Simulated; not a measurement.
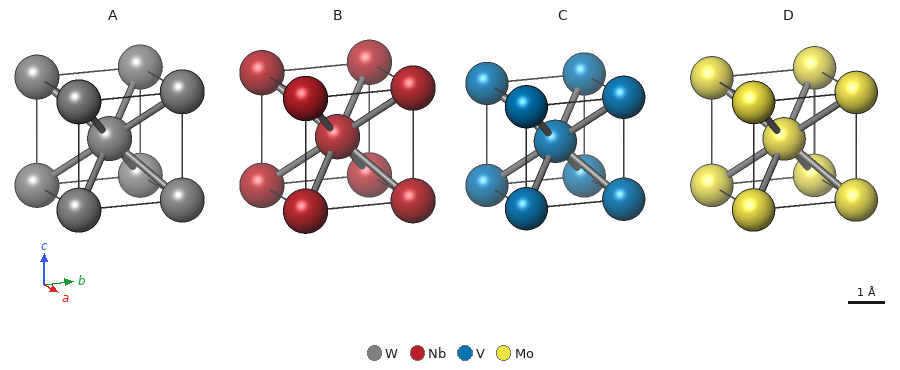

One structure type (space group Im-3m for the parent) with different elements on its sites, each relaxed in cell and atoms to zero pressure (within 0.1 GPa). A ball-and-stick model of the conventional cell (2 times the calculation's cell), seen slightly off an axis. Lengths and directions refer to the drawn axes.

The calculation used DFT PBE, scalar-relativistic, plane waves, PAW. Settings: plane-wave cutoff 420 eV; occupations gaussian; smearing width 0.1 eV; no spin polarisation. The k-mesh is chosen for each cell (18×18×18, 20×20×20).

Q: Give the formulas, and rank the crystals by volume per atom, smallest first.

A: C = V (13.5 Å³), D = Mo (15.8 Å³), A = W (16.1 Å³), B = Nb (18.2 Å³).

Run times: 4 of the runs behind this (PBE cell relaxation) needed 4.9 to 7 s of wall time each, on one thread of Intel Xeon 6975P-C (Granite Rapids). The hosts were shared, and the program was a development build.
